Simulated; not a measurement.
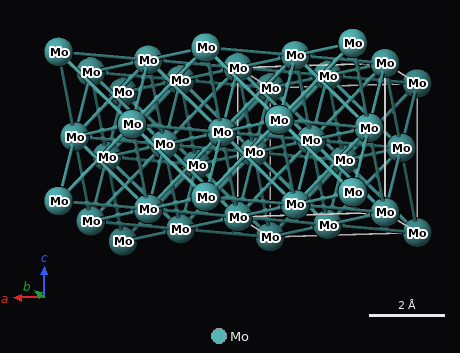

Reference structure: a symmetric starting cell of Mo. A ball-and-stick model of the conventional cell (4 times the calculation's cell), repeated 2 × 2 × 1 with one cell outlined, seen from a free direction. Lengths and directions refer to the drawn axes.

Level of theory: DFT r2SCAN, scalar-relativistic, plane waves, PAW. Set-up: plane-wave cutoff 500 eV; k-point mesh 18 × 18 × 18; occupations gaussian; smearing width 0.1 eV; no spin polarisation.

Change: All lengths are scaled by +4.4 % (volume +13.8 %), the atoms keeping their fractional coordinates. No relaxation follows. The starting cell wasn't computed here and needn't be at equilibrium, so the pressure needn't be due to the change alone.

Question: Predict the response.

Answer: The pressure is −29.1 GPa (not all of it need come from the change, since the unchanged cell can be under pressure at this level too). All forces vanish by symmetry. Near-neighbour distances before and after: Mo–Mo 2.850 → 2.975 Å. The space group stays Fm-3m (No. 225).

The changed structure in the same view:

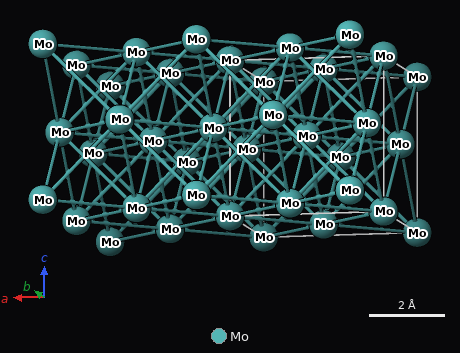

Cost: the r2SCAN single point behind this took 9.5 s (wall time) on one thread (processor not recorded). Command: `dft run input.yaml --threads 1 --pin off --max-ram 1331MiB --backend cpu --events-out ev --progress --plain --runs-dir out`. The program was a development build.
